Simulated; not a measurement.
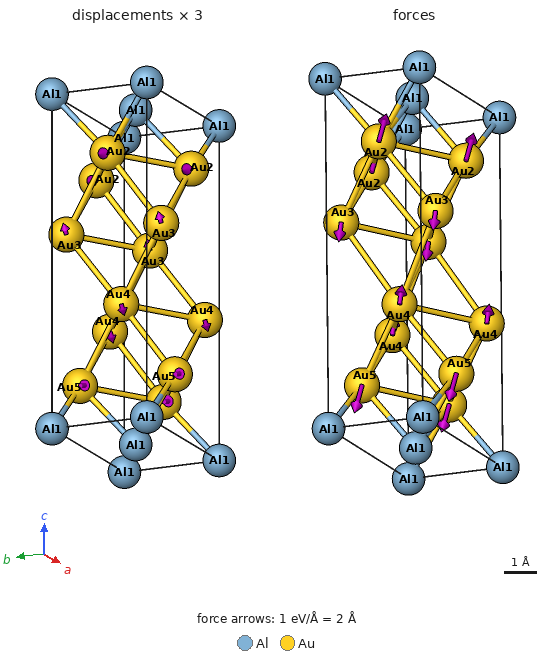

Left: crystalline AlAu4 (set up in C2/m) in its unrelaxed database cell, with purple arrows for the displacements applied to it (without the part that the change of the cell carries along). Right: the displaced structure with the computed forces. Besides, the cell is strained by +10.9 % roughly along a, +3.5 % along [1 0 2], −0.6 % along b (volume +14.2 %). Style: ball-and-stick. Shown: the conventional cell (2 times the calculation's cell), from a free direction. Lengths and directions refer to the drawn axes.

Level of theory: DFT PBEsol, scalar-relativistic, plane waves, PAW. Set-up: plane-wave cutoff 420 eV; k-point mesh 12 × 12 × 4; occupations gaussian; smearing width 0.1 eV; no spin polarisation.

**Describe the distortion and the response.**

The Au atoms are displaced by up to 0.22 Å (root mean square over those that move 0.18 Å) relative to the cell: Au2 0.22 Å roughly along [−3 0 −1]. No relaxation follows. Near-neighbour distances before and after: Al–Au 2.580 → 2.912 Å, Au–Au 2.957 → 3.279 Å, Au–Au 2.877 → 3.097 Å, Au–Au 2.969 → 2.888 to 3.178 Å. The space group stays C2/m (No. 12). It costs 245 meV per atom. The pressure goes from −8.1 to −16.4 GPa. The principal stresses (compression positive) are −18.6 GPa along [1 0 1] and −15.3 GPa across it. The largest forces, 0.58 eV/Å, act on Au2 and Au5; on Au2 it points along [1 0 1]. The forces point partly back along the displacements (cosine −0.67). Both are metals.

Run times: of two timed runs behind this (PBEsol single point; inputs of 5 atoms), the shorter took 18 s of wall time and the longer 19 s, on one thread (processor not recorded). The program was a development build.
